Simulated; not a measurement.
Run report: Li$_{2}$EuGeS$_{4}$, single-point calculation

The run: single-point calculation of Li$_{2}$EuGeS$_{4}$ (8 atoms in the cell). Method and program: DFT PBE+U, scalar-relativistic, plane waves, PAW, Ueff = 7 eV on Eu f, spin-polarised.

The structure derives from an entry of the Crystallography Open Database. Figures and captions count atoms from 1; the log counts them from 0 in places.

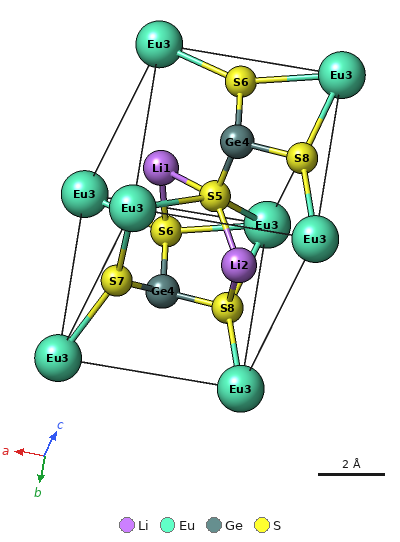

Fig. 1: The structure (ball-and-stick view of the cell of the calculation, seen at an oblique angle; atoms are numbered from 1 in the order of the input). An atom can appear more than once, as a periodic image. Near neighbours in the periodic cell (some may lie outside the picture): Li has 4 S at 2.47 Å; Eu has 8 S at 3.09 to 3.17 Å; Ge has 4 S at 2.22 Å; S has 2 Eu at 3.09 to 3.17 Å, 1 Ge at 2.22 Å and 2 Li at 2.47 Å.

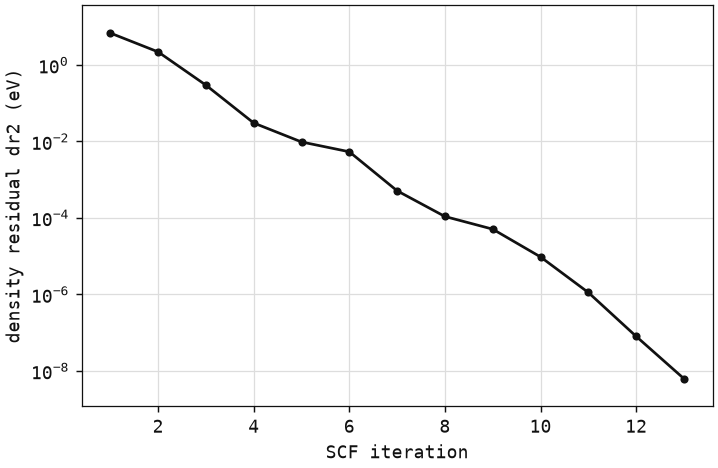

Fig. 2: Convergence of the self-consistent field: density residual dr2 against the SCF iteration. The residual falls at every step.

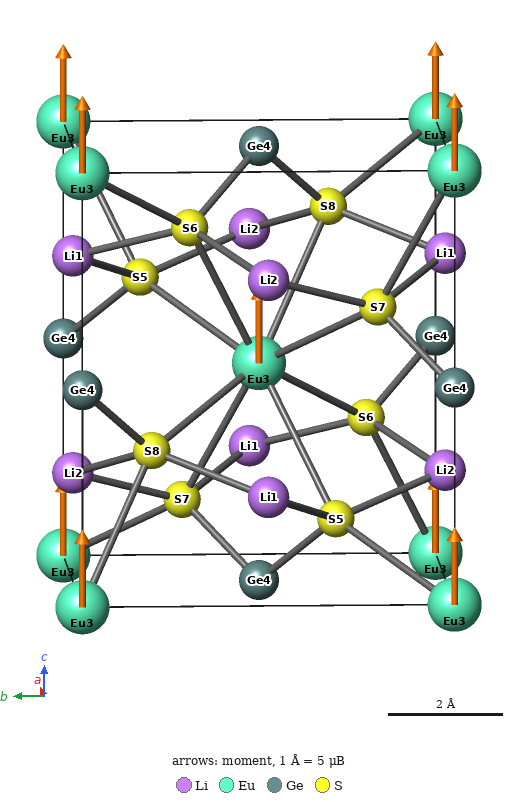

Fig. 3: Magnetic moments of the sites as orange arrows (ball-and-stick view of the cell 2 times as large as that of the calculation, set on its symmetry axes, seen at an oblique angle; atoms are numbered from 1 in the order of the input); small moments hardly show. The run is collinear, so the axis drawn is arbitrary. Site moments: Eu3 (6.90 μB). They are counted near the atoms and needn't add up to the moment of the cell.

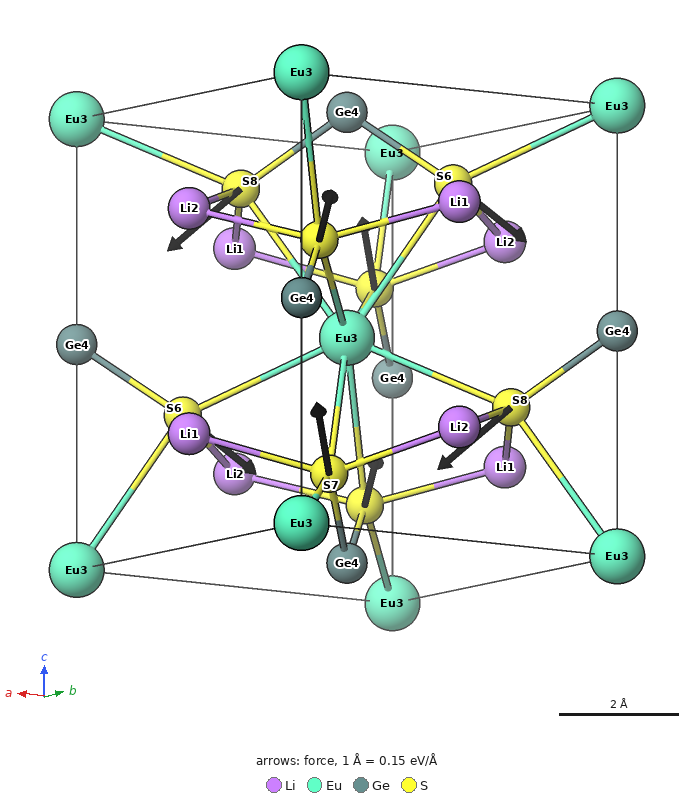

Fig. 4: Forces on the atoms as black arrows (ball-and-stick view of the cell 2 times as large as that of the calculation, set on its symmetry axes, seen at an oblique angle; atoms are numbered from 1 in the order of the input). The largest act on all 4 S atoms (0.25 eV/Å). The geometry is not a stationary point of this energy.

The input and output of the run follow.

Input file
```yaml
crystal:
  lattice:
    - [-3.28322193, 3.28322193, 3.86078445]
    - [3.28322193, -3.28322193, 3.86078445]
    - [3.28322193, 3.28322193, -3.86078445]
  atoms:
    - { symbol: Li, position: [0.75, 0.25, 0.5] }
    - { symbol: Li, position: [0.25, 0.75, 0.5] }
    - { symbol: Eu, position: [0.0, 0.0, 0.0], spin: 7.0 }
    - { symbol: Ge, position: [0.5, 0.5, 0.0] }
    - { symbol: S, position: [0.46722, 0.46722, 0.60724] }
    - { symbol: S, position: [0.53278, 0.14002, 0.0] }
    - { symbol: S, position: [0.85998, 0.85998, 0.39276] }
    - { symbol: S, position: [0.14002, 0.53278, 0.0] }
basis:
  ecutwfc: 420
kpoints:
  mp_grid: { grid: [4, 4, 4] }
hamiltonian:
  xc: pbe
  hubbard: { sites: [{ species: Eu, l: f, u_eff: 7.0 }] }
scf:
  occupations: { method: gaussian, width: 0.1 }
  lower_state_search: "off"
output:
  forces: true
  stress: true
  eigenvalues: true
  populations: true
  hubbard: { sites: [{ species: Eu, l: f }] }
magnetization:
  spin_polarized: true
```

Run as:
```bash
dft run input.yaml --threads 8 --pin off --max-ram 14336MiB --backend cpu --events-out ev --progress --plain --runs-dir out
```

Log
```
Li: projections on atomic orbitals take those of the free atom 1s2 2s1, of charge +0.00 (hamiltonian.pseudopotentials.projection_atoms); the dataset's partial waves leave at most 8.9e-11 of an orbital's norm unspanned inside its sphere
Eu: projections on atomic orbitals take those of the free atom [Kr 4d10] 4f7 5s2 5p6 5d0 6s2, of charge +0.00 (hamiltonian.pseudopotentials.projection_atoms); the dataset's partial waves leave at most 1.0e-3 of an orbital's norm unspanned inside its sphere
Ge: projections on atomic orbitals take those of the free atom [Ar] 3d10 4s2 4p2, of charge +0.00 (hamiltonian.pseudopotentials.projection_atoms); the dataset's partial waves leave at most 1.2e-6 of an orbital's norm unspanned inside its sphere
S: projections on atomic orbitals take those of the free atom [Ne] 3s2 3p4, of charge +0.00 (hamiltonian.pseudopotentials.projection_atoms); the dataset's partial waves leave at most 1.6e-7 of an orbital's norm unspanned inside its sphere
Engine: dft, aarch64-unknown-linux-gnu
Pseudopotentials: kind: paw
Pseudopotential: Li, paw, valence charge 3, recommended cutoff 420 eV (normal), Li.paw
Pseudopotential: Eu, paw, valence charge 17, recommended cutoff 420 eV (normal), Eu.paw
Pseudopotential: Ge, paw, valence charge 14, recommended cutoff 420 eV (normal), Ge.paw
Pseudopotential: S, paw, valence charge 6, recommended cutoff 420 eV (normal), S.paw
Functional definition: PBE
  parameter kappa = 0.804
  parameter beta = 0.06672455060314922
  exchange = pbe_x(kappa = kappa, mu = beta*pi^2/3)
  correlation = pbe_c(beta = beta)
Crystal: 8 atoms, lattice volume = 166.470 Å³
Basis set: ecut = 420 eV, 3237 PW (Γ), exchange–correlation on 90×90×90 points (8 copies of the dense FFT grid, shifted against one another)
Bands: 42, of which v1, the nominal top of the filled ones, is band 31 counted from 1 (30 counted from 0)
Symmetry: 8 space group operations
Space group: I-42m (ITA 121), of the structure as read, at distance tolerance 5.5e-5 Å
Magnetic group: BNS 121.327 (UNI 987), of the structure as read, at distance tolerance 5.5e-5 Å
k-points: 13 of 64 (time reversal used)
Non-local potential: Li, projectors of the file, l = 0: 3, l = 1: 2, l = 2: 1
Non-local potential: Eu, projectors of the file, l = 0: 3, l = 1: 2, l = 2: 2, l = 3: 3
Non-local potential: Ge, projectors of the file, l = 0: 2, l = 1: 2, l = 2: 3, l = 3: 1
Non-local potential: S, projectors of the file, l = 0: 2, l = 1: 2, l = 2: 2
PAW form: soft (Blöchl's): semilocal exchange-correlation on the pseudo side does not see the compensation charge
PAW one-centre angular grid: Li, 110 points (default); XC on 64 Gauss nodes
PAW one-centre angular grid: Eu, 590 points (default); XC on 64 Gauss nodes
PAW one-centre angular grid: Ge, 590 points (default); XC on 64 Gauss nodes
PAW one-centre angular grid: S, 110 points (default); XC on 64 Gauss nodes
Initial density: superposition of atomic densities (chi_scale 0.1, normalization cell, long waves kept (reshape's long-wave potential 0.01 eV rms))
Starting moments: Σ|m| = 7 μB on 1 of 8 sites
Initial wavefunctions: pseudopotential atomic-orbital guess
Functional: x = pbe(κ = 0.804, μ = 0.2195149727645171), c = pbe(β = 0.06672455060314922)
SCF iter   1: F=—  HF=-17088.431605 eV  |F-HF|=—  |Δ(HF+E_count)|=         —  Δρ=1.69e-1 (↑1.69e-1 ↓1.18e-1)  dr2=6.85e0  dr2_m=3.07e1  M=7.000 μB ∫|m|=7.431 μB  β_m=1.00  ethr=3.10e-3  ⟨swp⟩=7.3  Hψ=4835  notcnv=0
preconditioner: auto → Resta (q_TF=auto, 2.308 Å⁻¹)  ε∞=4.3  [insulator: Δε(μ)=2.024 eV  Ē_g=10.200 eV  σ=0.100 eV  W_gap=1.00  n_scr=42 (ndim 8)  ℏωp=18.7 eV  f_vac=0.000  D(μ)=0.00/eV (n_scr^D=0)  ε∞_Penn≈4.3]
spin=Collinear: Resta preconditioning applied to the charge; magnetization (m = ρ↑ − ρ↓) channel mixes plain (no charge-response kernel on spin).
SCF iter   2: F=—  HF=-17081.127630 eV  |F-HF|=—  |Δ(HF+E_count)|=    7.30e0  Δρ=3.68e-2 (↑3.68e-2 ↓1.71e-2)  dr2=2.20e0  dr2_m=7.53e-1  M=7.000 μB ∫|m|=7.230 μB  β_m=1.00  ethr=3.10e-3  ⟨swp⟩=3.2  Hψ=2729  notcnv=0  defer=118
SCF iter   3: F=—  HF=-17082.879919 eV  |F-HF|=—  |Δ(HF+E_count)|=    1.75e0  Δρ=7.40e-3 (↑7.40e-3 ↓6.02e-3)  dr2=2.97e-1  dr2_m=4.77e-3  M=7.000 μB ∫|m|=7.165 μB  β_m=1.00  ethr=3.10e-3  ⟨swp⟩=3.9  Hψ=2219  notcnv=0  defer=114
SCF iter   4: F=—  HF=-17085.726929 eV  |F-HF|=—  |Δ(HF+E_count)|=    2.85e0  Δρ=3.19e-3 (↑3.19e-3 ↓2.26e-3)  dr2=3.04e-2  dr2_m=4.84e-3  M=7.000 μB ∫|m|=7.150 μB  β_m=0.30  ethr=4.86e-4  ⟨swp⟩=3.0  Hψ=2353  notcnv=0  defer=97
SCF iter   5: F=—  HF=-17087.398509 eV  |F-HF|=—  |Δ(HF+E_count)|=    1.67e0  Δρ=2.96e-3 (↑2.20e-3 ↓2.96e-3)  dr2=9.70e-3  dr2_m=7.45e-3  M=7.000 μB ∫|m|=7.143 μB  β_m=0.30  ethr=4.98e-5  ⟨swp⟩=2.0  Hψ=1870  notcnv=0  defer=97
Mixer restart at iter 5: flushing history
spin-set hold released at iteration 5 (site moments contracting): the magnetisation degrees of freedom join the quasi-Newton model from the next iteration; the mixer history was flushed
SCF iter   6: F=—  HF=-17088.072336 eV  |F-HF|=—  |Δ(HF+E_count)|=   6.74e-1  Δρ=3.04e-3 (↑2.40e-3 ↓3.04e-3)  dr2=5.37e-3  dr2_m=9.79e-3  M=7.000 μB ∫|m|=7.139 μB  β_m=0.62  ethr=1.59e-5  ⟨swp⟩=2.0  Hψ=1824  notcnv=0  defer=97
SCF iter   7: F=—  HF=-17088.812880 eV  |F-HF|=—  |Δ(HF+E_count)|=   7.41e-1  Δρ=1.24e-3 (↑1.24e-3 ↓1.06e-3)  dr2=5.12e-4  dr2_m=1.94e-3  M=7.000 μB ∫|m|=7.133 μB  β_m=0.78  ethr=8.80e-6  ⟨swp⟩=3.0  Hψ=2268  notcnv=0  defer=97
SCF iter   8: F=—  HF=-17088.815826 eV  |F-HF|=—  |Δ(HF+E_count)|=   2.95e-3  Δρ=3.17e-4 (↑3.17e-4 ↓2.42e-4)  dr2=1.09e-4  dr2_m=1.05e-4  M=7.000 μB ∫|m|=7.133 μB  β_m=0.86  ethr=8.39e-7  ⟨swp⟩=2.0  Hψ=1729  notcnv=0  defer=97
SCF iter   9: F=—  HF=-17088.815989 eV  |F-HF|=—  |Δ(HF+E_count)|=   1.62e-4  Δρ=1.26e-4 (↑1.26e-4 ↓5.79e-5)  dr2=5.08e-5  dr2_m=3.08e-6  M=7.000 μB ∫|m|=7.134 μB  β_m=0.75  ethr=1.78e-7  ⟨swp⟩=2.0  Hψ=1655  notcnv=0  defer=97
SCF iter  10: F=—  HF=-17088.816067 eV  |F-HF|=—  |Δ(HF+E_count)|=   7.86e-5  Δρ=3.44e-5 (↑3.44e-5 ↓2.65e-5)  dr2=9.54e-6  dr2_m=3.09e-7  M=7.000 μB ∫|m|=7.133 μB  β_m=0.88  ethr=8.32e-8  ⟨swp⟩=2.0  Hψ=1624  notcnv=0  defer=97
SCF iter  11: F=—  HF=-17088.816079 eV  |F-HF|=—  |Δ(HF+E_count)|=   1.13e-5  Δρ=9.65e-6 (↑9.65e-6 ↓9.01e-6)  dr2=1.12e-6  dr2_m=7.02e-9  M=7.000 μB ∫|m|=7.134 μB  β_m=0.94  ethr=1.56e-8  ⟨swp⟩=2.0  Hψ=1370  notcnv=0  defer=97
SCF iter  12: F=—  HF=-17088.816080 eV  |F-HF|=—  |Δ(HF+E_count)|=   1.58e-6  Δρ=3.02e-6 (↑3.02e-6 ↓2.94e-6)  dr2=7.99e-8  dr2_m=1.57e-10  M=7.000 μB ∫|m|=7.134 μB  β_m=0.78  ethr=1.64e-10  ⟨swp⟩=16.0  Hψ=7419  notcnv=0
SCF iter  13: F=-17088.816080 eV  HF=-17088.816080 eV  |F-HF|=2.92e-9  |Δ(HF+E_count)|=   1.34e-8  Δρ=9.52e-7 (↑9.52e-7 ↓8.81e-7)  dr2=6.24e-9  dr2_m=2.31e-10  M=7.000 μB ∫|m|=7.134 μB  ethr=1.31e-10  ⟨swp⟩=5.0  Hψ=3683  notcnv=0
SCF 1 converged in 13 iterations: F = -17088.816080 eV  dr2 = 6.24e-9
  greatest PAW one-centre occupation: 1.000 electrons in one spin orbital (limit 2), on the Eu atom at site 2 (counted from 0), in its partial waves of l = 0
SCF converged after 13 iterations
Magnetization: 7.0000 μB (34.0000 up, 27.0000 down)
Absolute magnetization: 7.1333 μB (∫|ρ↑−ρ↓|, with the PAW one-centre terms)
Spin contamination: 0.0079 ħ² per cell (⟨S²⟩ above its minimum at these occupations)
Per-site moments (μB) at R_I (Å): [(0.0003059818025781851, 1.0173618390684145), (0.0003059818025780343, 1.0173618390684145), (6.9010293608723545, 1.2744518432167944), (0.0015261022363868928, 0.915109826798944), (-0.012093857556826564, 0.9151098267989443), (-0.012093857556825812, 0.9151098267989443), (-0.012093857556826737, 0.915109826798944), (-0.012093857556826237, 0.9151098267989443)]
Free energy (F): -17088.816080 eV
Harris-Foulkes:  -17088.816080 eV  (|F-HF|=2.92e-9)
Internal energy: -17088.816080 eV  (E = F + TS)
E sigma→0 (E₀):  -17088.816080 eV
Fermi energy:    6.542368 eV
--- Per-component energies (eV) ---
  E_band       = -419.397591
  E_kinetic    = 934.087458
  E_local      = -5907.156763  (includes V_loc(G=0)·N_el)
  E_nonlocal   = 951.295698
  E_hartree    = 2432.180465
  E_xc         = -663.811822
  E_vxc        = -646.400566  (∫ρ·V_xc dr)
  E_hubbard    = 0.085846  (on-site DFT+U / exact-exchange correction)
  E_vhub       = -24.322565  (the Hubbard potential's part of the band-sum identity)
  E_paw        = -10858.703640  (= ΣΔE_a)
  E_vpaw       = -591.263073  (= ΣTr[D̂ρ^β])
  E_aug_tail   = 0.000387  (compensation charges beyond the density's cutoff)
  E_ewald      = -3976.793710
  E_smearing   = -0.000000  (= −TS)
  E_closure    = 0.000000  (closes the sum)
  Σ components = -17088.816080   (vs F -17088.816080, Δ=0.00e0)
--- Forces (eV/Å), atoms counted from 1 ---
  atom   1  Li    -0.00000000    -0.00000000     0.00000000
  atom   2  Li    -0.00000000     0.00000000     0.00000000
  atom   3  Eu    -0.00000000     0.00000000     0.00000000
  atom   4  Ge    -0.00000000     0.00000000     0.00000000
  atom   5  S     -0.13526424    -0.13526424     0.15683017
  atom   6  S     -0.13526424     0.13526424    -0.15683017
  atom   7  S      0.13526424     0.13526424     0.15683017
  atom   8  S      0.13526424    -0.13526424    -0.15683017
  max |Σ_I F_I| component: 2.78e-17 eV/Å
--- Stress (GPa, compression-positive) ---
        0.886321      -0.000000       0.000000
        0.000000       0.886321      -0.000000
        0.000000      -0.000000       1.371376
  P = ⅓ Tr σ = 1.0480 GPa (10.480 kbar)
--- Band table (eV; the first three rows and the last of 26) ---
  k-point 0 ↑: bands = ["-39.1130", "-39.1129", "-33.5521", "-18.7962", "-18.7962", "-18.7867", "-18.7494", "-18.7341", "-12.4427", "-12.4427", "-12.4356", "-7.7702", "-5.8263", "-5.8263", "-5.5991", "-1.2787", "1.4071", "1.4071", "1.4843", "3.3857", "3.8100", "3.8100", "3.9027", "4.2028", "4.3174", "4.3174", "4.4312", "4.5070", "4.5070", "4.6280", "4.7150", "5.1107", "5.1736", "5.1736", "8.6026", "8.9931", "10.3790", "10.3790", "10.9083", "10.9219", "10.9219", "11.1101"]
  k-point 1 ↑: bands = ["-39.1130", "-39.1128", "-33.5521", "-18.7962", "-18.7961", "-18.7867", "-18.7494", "-18.7341", "-12.4529", "-12.4428", "-12.4406", "-7.6335", "-5.9290", "-5.8257", "-5.7085", "-1.2875", "1.3457", "1.6602", "2.1033", "3.5239", "3.5749", "3.6952", "3.9382", "4.0227", "4.1831", "4.4125", "4.4756", "4.4757", "4.6256", "4.6318", "4.8174", "4.8409", "4.8782", "5.0019", "8.7897", "9.0511", "9.5987", "10.3226", "10.4005", "10.8976", "11.0599", "11.6054"]
  k-point 2 ↑: bands = ["-39.1130", "-39.1127", "-33.5521", "-18.7962", "-18.7960", "-18.7867", "-18.7494", "-18.7341", "-12.4607", "-12.4475", "-12.4429", "-7.4924", "-5.9604", "-5.8820", "-5.8251", "-1.2696", "1.2903", "1.8503", "2.9464", "3.3792", "3.5306", "3.6046", "4.0395", "4.0577", "4.0788", "4.1547", "4.4509", "4.5001", "4.5131", "4.5335", "4.6178", "4.6696", "4.8928", "5.1079", "8.7885", "9.7441", "9.8611", "10.0968", "10.1751", "10.2330", "10.4472", "11.0795"]
  k-point 12 ↓: bands = ["-39.1128", "-39.1125", "-30.4055", "-18.7956", "-18.7956", "-18.7857", "-18.7492", "-18.7331", "-10.1793", "-10.1611", "-10.1611", "-7.2424", "-6.0118", "-5.9037", "-5.9037", "-1.1713", "2.3856", "2.4974", "2.8199", "2.8922", "2.8922", "3.2449", "3.2449", "3.6011", "5.0560", "5.0560", "5.5058", "7.6601", "9.8669", "9.8669", "10.1656", "10.9445", "11.3700", "11.8377", "11.8377", "12.3673", "12.8047", "13.1373", "13.1373", "13.9872", "13.9872", "13.9982"]
Occupation matrices written to [file]
--- Löwdin populations: 8 sites ---
  site symbol       q [e]    m [muB]
     0     Li      2.3335     0.0010
     1     Li      2.3335     0.0010
     2     Eu     16.6702     7.0607
     3     Ge     13.3971     0.0031
     4      S      6.4936    -0.0181
     5      S      6.4936    -0.0181
     6      S      6.4936    -0.0181
     7      S      6.4936    -0.0181
  spilling = 0.004773 (of n_electrons = 61.000000)
--- Occupation matrices: 1 shell (run DFT+U table (all-electron-ortho-atomic); ε = 8.35e-5) ---
  Eu2 f_4F: site group D2d (-42m)
  Eu2 f_4F up     Tr n = 6.9869  λ = 0.997 0.998 0.998 0.998 0.999 0.999 0.999  [xyz 1.00 A1(1.00) | 2× xz2 0.50 E(1.00) | z3 1.00 B2(1.00) | 2× x(x2-3y2) 0.50 E(1.00) | z(x2-y2) 1.00 A2(1.00)]
  Eu2 f_4F dn     Tr n = 0.0115  λ = 0.001 0.001 0.001 0.001 0.002 0.002 0.003  [z(x2-y2) 1.00 A2(1.00) | 3× z3 0.33 E(0.67) | 2× xz2 0.44 E(1.00) | xyz 1.00 A1(1.00)]
  Tr n, λ and their labels are of the run-group-symmetrised matrices; stabiliser: 8 of 16 elements of G0×{1,Θ} (closed), max defect 2.7e-15 at τ = 1.8e-5
```

Key numbers

```json
{"quantity": "outcome", "value": "converged"}
{"quantity": "space group (tolerance 0.01 Å)", "value": "I-42m (121)"}
{"quantity": "electrons treated", "value": "61"}
{"quantity": "free energy", "value": "−17088.8161 eV"}
{"quantity": "Fermi energy", "value": "6.542 eV"}
{"quantity": "gap on the k-point mesh", "value": "2.05 eV"}
{"quantity": "net moment of the cell", "value": "7.00 μB"}
{"quantity": "integrated absolute moment", "value": "7.13 μB"}
{"quantity": "pressure", "value": "1.05 GPa"}
{"quantity": "largest force (length of the vector)", "value": "0.247 eV/Å"}
{"quantity": "hardware", "value": "8 threads of Arm Neoverse V1, 24 GiB of memory available, shared host"}
{"quantity": "wall time", "value": "5.1 s (CPU time 36 s)"}
{"quantity": "peak memory", "value": "0.86 GiB"}
```

Remarks

The electronic state found may not be the lowest one. DFT+U on an f shell has many self-consistent states, and spin–orbit coupling is left out here.
